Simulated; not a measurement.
## Run report: Ga$_{4}$N$_{4}$F, geometry relaxation (part 4 of 4)

The same run, continued: Ga$_{4}$N$_{4}$F (slab, 9 atoms in the cell); DFT PBEsol, scalar-relativistic, plane waves, PAW, spin-polarised; cutoff 420 eV, 8×8×1 k-mesh, Gaussian smearing of 0.05 eV, collinear spins. The structure derives from a Materials Project entry. The input holds or restrains some coordinates. It belongs to a series of runs on one base structure; here: F put at a bridge Ga-Ga site.

Geometry of the input (Å; fractional positions):
```
3.1807  0.0000  0.0000
0.0000  3.1807  0.0000
0.0000  0.0000  26.8719
N  0.0000  0.5000  0.3163
Ga 0.5000  0.5000  0.3582
N  0.5000  0.0000  0.4000
Ga 0.0000  0.0000  0.4419
N  0.0000  0.5000  0.4845
Ga 0.5000  0.5000  0.5257
N  0.5000  0.0000  0.5684
Ga 0.0000  0.0000  0.6122
F  0.0000  0.5000  0.6435
```

```
WARN: The output density's exchange-correlation potential varies sharply where the density is thin. Do not read a vacuum level from v_tot or v_xc, or from such a field of the output density. On a cell that repeats whose density bears no net charge and no dipole along the vacuum's axis use v_es (v_loc + v_h of the components); under efield.dipole_correction with no amplitude use v_es + v_field, which holds any external_charges[].barrier, or the levels of the report's work_function block, which leave it out; under a non-zero efield.amplitude the vacuum is tilted and has no level; on a cell that repeats and bears such a dipole with no correction it is tilted too, and efield.dipole_correction with no amplitude gives each side of its ramp a level where efield: is served; in a cell that repeats whose density bears a net charge (total_charge, or a fill off its count) it is curved and has none; of a slab under crystal.periodic whose density bears no net charge use v_es, which has a level on each side, short of where the two are joined; of another it falls or rises all the way out and has none; of a slab beside external_charges read slab_vacuum_level instead, which it has where they leave it neutral. The grid or the basis barely resolves most such structure, and the values can differ between equally converged runs; as a rule a tighter scf.convergence.dr2_threshold does not remove it. Where the density itself ripples (under the LDA too) a higher basis.ecutwfc lessens it. The files hold the spikes' plane waves up to the density's cutoff. Files: v_tot_of_output_density and the like, and their columns of v_z.tsv (output.write_potential); v_xc_of_output_density and the like, and their columns of v_comp_z.tsv (output.write_potential_components). Measured: with its Gaussian average of σ = 0.25 Å subtracted twice, the exchange-correlation potential is over 0.1 eV at 1003 of the grid points where the equally averaged density (valence and model cores) is under 1e-3 e/Å³, and 0.346 eV at the most among them, at an averaged density of 4.6e-8 e/Å³. The input density's (outcome.potential() and, of a run that writes arrays, v_tot and v_xc) is over 0.1 eV, so measured, at 517 points of its own thin density, 0.344 eV at the most. See output.write_potential in the manual, Limitations
SCF converged after 8 iterations
Magnetization: 1.3051 μB (40.1526 up, 38.8474 down)
Absolute magnetization: 1.3702 μB (∫|ρ↑−ρ↓|, with the PAW one-centre terms)
Spin contamination: 0.0170 ħ² per cell (⟨S²⟩ above its minimum at these occupations)
Per-site moments (μB) at R_I (Å): [(0.8791191487790815, 0.8034636997855727), (0.010404170368676018, 0.8034636997855727), (0.05205191637476016, 0.8034637004255462), (0.0009483134403932252, 0.8034637004255462), (0.003589964248416138, 0.787264064826622), (8.243722844111105e-5, 0.787264064826622), (0.0006251665716003854, 0.7826583990335003), (0.00015410804603406238, 0.7826583990335003), (8.839177881134503e-5, 0.8000121763301943)]
Free energy (F): -17287.518053 eV
Harris-Foulkes:  -17287.518053 eV  (|F-HF|=4.03e-8)
Internal energy: -17287.512952 eV  (E = F + TS)
E sigma→0 (E₀):  -17287.515503 eV
Entropy (-TS):   -0.005101 eV (-0.567 meV/atom)
Fermi energy:    0.414073 eV
Dipole field:    D = 0.152192 V/Å  (p = 0.228656 e·Å, saw-weighted, corrected)
Work function:   Φ+ = 3.7101 eV   Φ− = 7.7998 eV
Levels:          The Fermi level and band energies are counted from a zero that moves with the ramp; work functions are not
--- Per-component energies (eV) ---
  E_band       = -905.939071
  E_kinetic    = 1183.563286
  E_local      = -109119.528589  (includes V_loc(G=0)·N_el)
  E_nonlocal   = 1976.681175
  E_hartree    = 53749.620113
  E_xc         = -585.541779
  E_vxc        = -631.503801  (∫ρ·V_xc dr)
  E_paw        = -8495.472154  (= ΣΔE_a)
  E_vpaw       = -1811.565530  (= ΣTr[D̂ρ^β])
  E_aug_tail   = 0.002289  (compensation charges beyond the density's cutoff)
  E_efield     = 0.017400  (sawtooth field / dipole correction)
  E_vefield    = -2.774555  (∫n·V_field dr)
  E_ewald      = 43999.538559
  E_core_change = 3.606749  (= ΣΔE_core)
  E_smearing   = -0.005101  (= −TS)
  E_closure    = 0.000000  (closes the sum)
  Σ components = -17287.518053   (vs F -17287.518053, Δ=0.00e0)
--- Forces (eV/Å), atoms counted from 1 ---
  atom   1  N      0.00000000     0.00000000     1.26441503
  atom   2  Ga     0.00000000     0.00000000    -1.91804146
  atom   3  N      0.00000000     0.00000000     1.47949578
  atom   4  Ga     0.00000000     0.00000000    -0.82816166
  atom   5  N      0.00000000     0.00000000    -0.00772066
  atom   6  Ga     0.00000000     0.00000000     0.00615871
  atom   7  N      0.00000000     0.00000000    -0.00064555
  atom   8  Ga     0.00000000     0.00000000     0.00180783
  atom   9  F      0.00000000     0.00000000     0.00267770
  max |Σ_I F_I| component: 1.43e-5 eV/Å
--- Band table (eV; the first three rows and the last of 50) ---
  k-point 0 ↑: bands = ["-26.1995", "-18.0523", "-17.1258", "-16.5658", "-16.4573", "-16.4376", "-16.2429", "-16.0962", "-16.0430", "-15.4834", "-15.4759", "-15.4145", "-15.2704", "-14.9631", "-14.5655", "-14.5458", "-14.5002", "-14.3694", "-14.3547", "-13.9546", "-13.3255", "-13.2628", "-13.1971", "-13.0886", "-12.0230", "-8.4659", "-7.8340", "-6.8113", "-6.7738", "-5.2268", "-4.4935", "-4.1895", "-3.4059", "-3.3010", "-3.0185", "-2.1798", "-1.9771", "-1.2036", "-0.4198", "-0.1933", "-0.1702", "1.4107", "1.7570", "2.9231", "3.9360", "4.6564", "5.1098", "5.3877", "5.9906"]
  k-point 1 ↑: bands = ["-26.1802", "-17.9969", "-17.0824", "-16.5434", "-16.4549", "-16.4204", "-16.2534", "-16.0612", "-16.0196", "-15.4815", "-15.4406", "-15.4052", "-15.2794", "-14.9239", "-14.5478", "-14.5441", "-14.4880", "-14.3783", "-14.3224", "-13.8936", "-13.2722", "-13.2608", "-13.1797", "-13.0983", "-11.9773", "-8.6923", "-7.9258", "-6.8778", "-6.7252", "-5.5322", "-4.6105", "-4.4122", "-4.0381", "-3.2470", "-3.0664", "-2.6653", "-2.1359", "-0.6795", "-0.5170", "-0.4251", "0.0494", "1.8662", "2.1098", "3.3076", "4.1581", "5.0229", "5.3232", "5.5872", "6.2935"]
  k-point 2 ↑: bands = ["-26.1334", "-17.8720", "-16.9772", "-16.4677", "-16.4490", "-16.3863", "-16.2786", "-16.0240", "-15.9318", "-15.4773", "-15.3904", "-15.3065", "-15.3006", "-14.8485", "-14.5401", "-14.4791", "-14.4089", "-14.3995", "-14.2612", "-13.7729", "-13.2562", "-13.1680", "-13.1215", "-13.0394", "-11.9036", "-9.3117", "-8.0883", "-7.2233", "-6.6076", "-6.4267", "-5.2572", "-4.9673", "-4.2015", "-3.7021", "-3.1197", "-2.9370", "-2.0215", "-1.0622", "-0.4487", "-0.4470", "0.7251", "2.6500", "2.8253", "3.9288", "4.7656", "5.3448", "5.6082", "5.9683", "6.2012"]
  k-point 24 ↓: bands = ["-25.9957", "-17.5811", "-16.6637", "-16.4322", "-16.3851", "-16.2604", "-16.2474", "-15.7670", "-15.6246", "-15.4644", "-15.3551", "-15.2769", "-14.8595", "-14.5526", "-14.4287", "-14.3712", "-13.9146", "-13.7842", "-13.6984", "-13.2416", "-13.1370", "-13.0754", "-12.9943", "-11.8089", "-10.0724", "-10.0491", "-8.1122", "-7.6994", "-7.2667", "-7.1578", "-6.8529", "-5.9808", "-5.6950", "-5.2998", "-4.9448", "-4.4232", "-3.8224", "-2.4495", "-0.1873", "0.9274", "1.1848", "2.2006", "3.5306", "4.1415", "4.9664", "4.9927", "5.8718", "7.1454", "7.7807"]
--- Relaxed structure (5 steps of the walk, 5 accepted, 0 SCFs on fresh bases) ---
  F+E_penalty+E_count = -17287.51805330 eV   max|allowed force component| = 7.721e-3 eV/Å
  atoms:
    - { symbol: N, position: [0.0, 0.5, 0.31631552399999996] }
    - { symbol: Ga, position: [0.5, 0.5, 0.3581643481999999] }
    - { symbol: N, position: [0.5, 0.0, 0.4000131725] }
    - { symbol: Ga, position: [0.0, 0.0, 0.4418619968] }
    - { symbol: N, position: [0.0, 0.5, 0.48663796640784546] }
    - { symbol: Ga, position: [0.5, 0.5, 0.5259011313418233] }
    - { symbol: N, position: [0.5, 0.0, 0.5715133936530788] }
    - { symbol: Ga, position: [0.0, 0.0, 0.6100198724618197] }
    - { symbol: F, position: [0.0, 0.5, 0.6513270263422967] }
--- Löwdin populations: 9 sites ---
  site symbol       q [e]    m [muB]
     0      N      5.3575     1.2601
     1     Ga     12.2708    -0.0339
     2      N      5.6933     0.0692
     3     Ga     12.2821    -0.0008
     4      N      5.6962     0.0046
     5     Ga     12.2905    -0.0005
     6      N      5.7228     0.0008
     7     Ga     12.0912     0.0007
     8      F      7.3799     0.0001
  spilling = 0.002730 (of n_electrons = 79.000000)
```

## File populations.tsv
```
# site	symbol	l	j	q_up	q_dn
# orbitals = lowdin
# n_electrons = 79.000000
# spilling = 0.002730
0	N	0_2S	-	0.836734	0.807722
0	N	1_2P	-	2.472092	1.240963
1	Ga	0_4S	-	0.416202	0.438770
1	Ga	1_4P	-	0.711932	0.733073
1	Ga	2_3D	-	4.990331	4.980534
2	N	0_2S	-	0.715732	0.711582
2	N	1_2P	-	2.165531	2.100434
3	Ga	0_4S	-	0.425493	0.428090
3	Ga	1_4P	-	0.725661	0.724270
3	Ga	2_3D	-	4.989512	4.989096
4	N	0_2S	-	0.707100	0.707346
4	N	1_2P	-	2.143312	2.138424
5	Ga	0_4S	-	0.426298	0.426297
5	Ga	1_4P	-	0.730199	0.730757
5	Ga	2_3D	-	4.988484	4.988446
6	N	0_2S	-	0.722414	0.722178
6	N	1_2P	-	2.139377	2.138816
7	Ga	0_4S	-	0.450310	0.449760
7	Ga	1_4P	-	0.604199	0.604025
7	Ga	2_3D	-	4.991464	4.991465
8	F	0_2S	-	0.926702	0.926575
8	F	1_2P	-	2.763315	2.763326
```

## Trajectory as extended XYZ (Å, eV, eV/Å), 5 frames, from step=1 to step=5
```
9
Lattice="3.1807 0.0000 0.0000 0.0000 3.1807 0.0000 0.0000 0.0000 26.8719" Properties=species:S:1:pos:R:3:forces:R:3 step=1 energy=-17287.09222
N     0.0000    1.5904    8.5000    0.0000   0.0000   1.3010
Ga    1.5904    1.5904    9.6246    0.0000   0.0000  -1.7703
N     1.5904    0.0000   10.7491    0.0000   0.0000   1.0382
Ga    0.0000    0.0000   11.8737    0.0000   0.0000  -0.8852
N     0.0000    1.5904   13.0201    0.0000   0.0000   0.6157
Ga    1.5904    1.5904   14.1258    0.0000   0.0000  -0.6446
N     1.5904    0.0000   15.2729    0.0000   0.0000   1.4207
Ga    0.0000    0.0000   16.4516    0.0000   0.0000  -3.4678
F     0.0000    1.5904   17.2916    0.0000   0.0000   2.3917
9
Lattice="3.1807 0.0000 0.0000 0.0000 3.1807 0.0000 0.0000 0.0000 26.8719" Properties=species:S:1:pos:R:3:forces:R:3 step=2 energy=-17287.32942
N     0.0000    1.5904    8.5000    0.0000   0.0000   1.2778
Ga    1.5904    1.5904    9.6246    0.0000   0.0000  -1.8048
N     1.5904    0.0000   10.7491    0.0000   0.0000   1.1804
Ga    0.0000    0.0000   11.8737    0.0000   0.0000  -0.8926
N     0.0000    1.5904   13.0359    0.0000   0.0000   0.4618
Ga    1.5904    1.5904   14.1269    0.0000   0.0000  -0.5673
N     1.5904    0.0000   15.2921    0.0000   0.0000   0.9164
Ga    0.0000    0.0000   16.4126    0.0000   0.0000  -2.1925
F     0.0000    1.5904   17.3392    0.0000   0.0000   1.6169
9
Lattice="3.1807 0.0000 0.0000 0.0000 3.1807 0.0000 0.0000 0.0000 26.8719" Properties=species:S:1:pos:R:3:forces:R:3 step=3 energy=-17287.51380
N     0.0000    1.5904    8.5000    0.0000   0.0000   1.2606
Ga    1.5904    1.5904    9.6246    0.0000   0.0000  -1.9164
N     1.5904    0.0000   10.7491    0.0000   0.0000   1.4804
Ga    0.0000    0.0000   11.8737    0.0000   0.0000  -0.8978
N     0.0000    1.5904   13.0723    0.0000   0.0000  -0.0521
Ga    1.5904    1.5904   14.1191    0.0000   0.0000   0.2603
N     1.5904    0.0000   15.3556    0.0000   0.0000   0.0389
Ga    0.0000    0.0000   16.4029    0.0000   0.0000  -0.0022
F     0.0000    1.5904   17.5323    0.0000   0.0000  -0.1756
9
Lattice="3.1807 0.0000 0.0000 0.0000 3.1807 0.0000 0.0000 0.0000 26.8719" Properties=species:S:1:pos:R:3:forces:R:3 step=4 energy=-17287.51738
N     0.0000    1.5904    8.5000    0.0000   0.0000   1.2637
Ga    1.5904    1.5904    9.6246    0.0000   0.0000  -1.9253
N     1.5904    0.0000   10.7491    0.0000   0.0000   1.4975
Ga    0.0000    0.0000   11.8737    0.0000   0.0000  -0.8114
N     0.0000    1.5904   13.0797    0.0000   0.0000   0.0237
Ga    1.5904    1.5904   14.1380    0.0000   0.0000  -0.0300
N     1.5904    0.0000   15.3686    0.0000   0.0000  -0.1194
Ga    0.0000    0.0000   16.3929    0.0000   0.0000   0.1015
F     0.0000    1.5904   17.5042    0.0000   0.0000  -0.0004
9
Lattice="3.1807 0.0000 0.0000 0.0000 3.1807 0.0000 0.0000 0.0000 26.8719" Properties=species:S:1:pos:R:3:forces:R:3 step=5 energy=-17287.51805
N     0.0000    1.5904    8.5000    0.0000   0.0000   1.2644
Ga    1.5904    1.5904    9.6246    0.0000   0.0000  -1.9180
N     1.5904    0.0000   10.7491    0.0000   0.0000   1.4795
Ga    0.0000    0.0000   11.8737    0.0000   0.0000  -0.8282
N     0.0000    1.5904   13.0769    0.0000   0.0000  -0.0077
Ga    1.5904    1.5904   14.1320    0.0000   0.0000   0.0062
N     1.5904    0.0000   15.3577    0.0000   0.0000  -0.0006
Ga    0.0000    0.0000   16.3924    0.0000   0.0000   0.0018
F     0.0000    1.5904   17.5024    0.0000   0.0000   0.0027
```

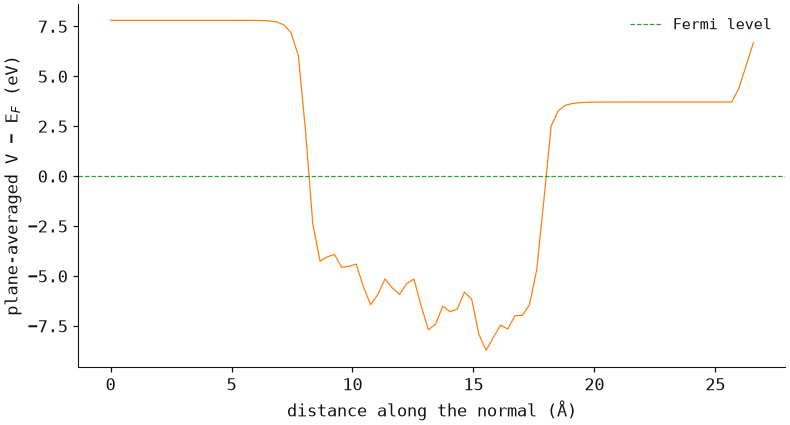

*Plane average of the electrostatic potential energy of an electron across the cell, from the Fermi level.*

The vacuum level lies 3.71 eV above the Fermi level on the upper side and 7.80 eV on the lower.

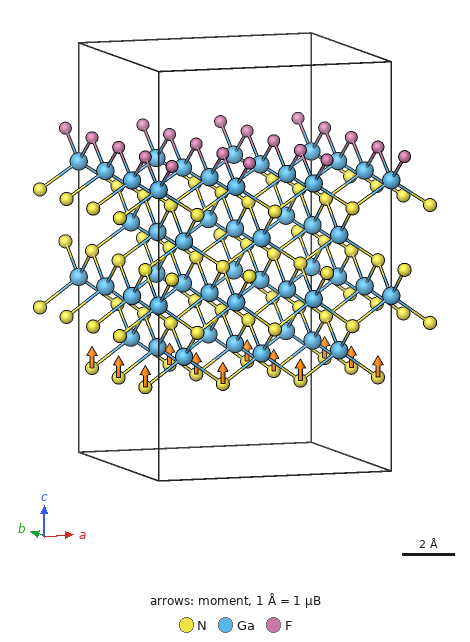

*Magnetic moments of the sites as orange arrows (ball-and-stick view of the 3 × 3 repeat of the cell, with the vacuum cut short, seen slightly off an axis; bonded neighbours outside the cell are drawn too); small moments hardly show. The run is collinear, so the axis drawn is arbitrary.*

Site moments: N1 (0.88 μB); N3 (0.05 μB). They are counted near the atoms and needn't add up to the moment of the cell. Atoms are counted from 1 in the order of the input.

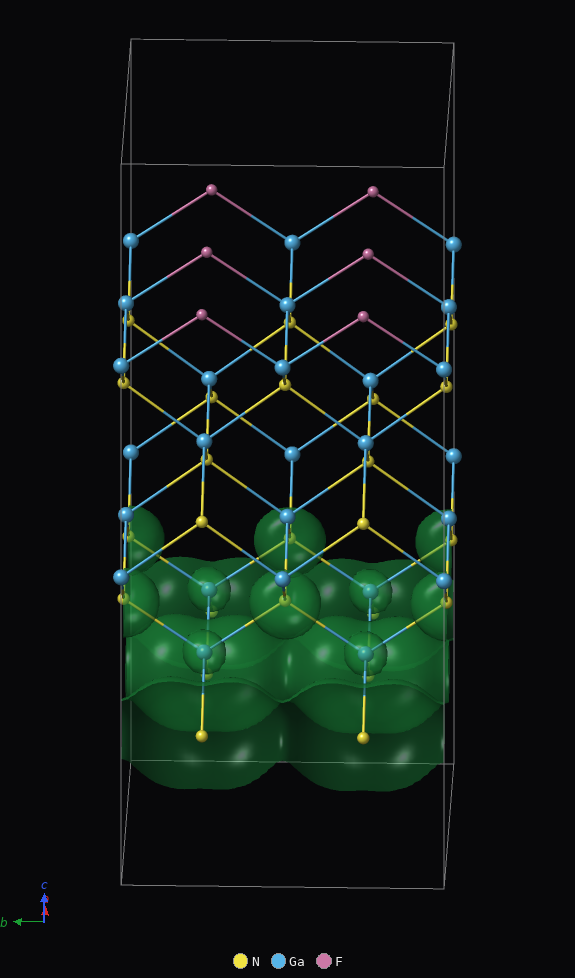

*Isosurface of the spin density at +0.015 e/Å³ (green), seen at an oblique angle. Sticks mark near contacts.*

The largest spin moments sit on N: +0.9 μB in one cell of 9 atoms. The cell of the calculation (9 atoms) carries 1.3 μB net. The plotted fields are those of the smooth pseudo-waves, so they aren't physical inside the PAW spheres.

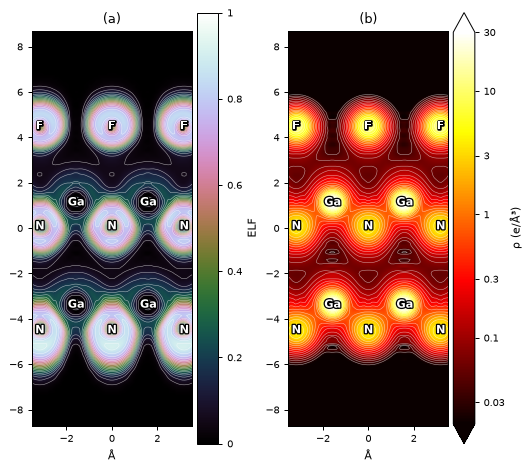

*(a) ELF; (b) valence charge density (pseudo) on the (010) plane of the calculation cell, a cut from vacuum to vacuum.*

Atoms in the plane: N, Ga and F. Ga–N (1.91 Å): ρ is about 0.81 e/Å³ halfway; the ELF is about 0.50 at the midpoint. Ga–N (1.95 Å): ρ is about 0.76 e/Å³ halfway; the ELF is about 0.50 at the midpoint. The density dies away to nearly zero in the vacuum.

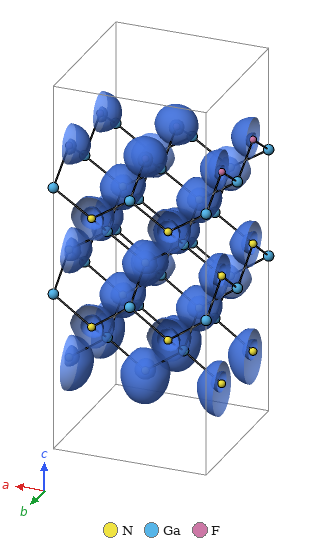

*Isosurface of the electron localisation function at 0.7 (blue), seen at an oblique angle. Core shells and regions of very low density are left out. Sticks mark near contacts.*

Values along some short contacts: Ga–N (1.90 Å): the ELF is about 0.50 at the midpoint. Ga–F (1.94 Å): the ELF is about 0.25 at the midpoint (no shared pair; the contact is polar).

The PBEsol relaxation behind this (9 atoms in its input) took 11 min on 2 threads of Intel Xeon at 2.5 GHz (Skylake/Cascade Lake), with a peak memory of 0.86 GiB. Command: `dft run input.yaml --threads 2 --pin off --max-ram 5120MiB --backend cpu --events-out ev --progress --plain --runs-dir out`. The host was shared with other jobs. The program was a development build.
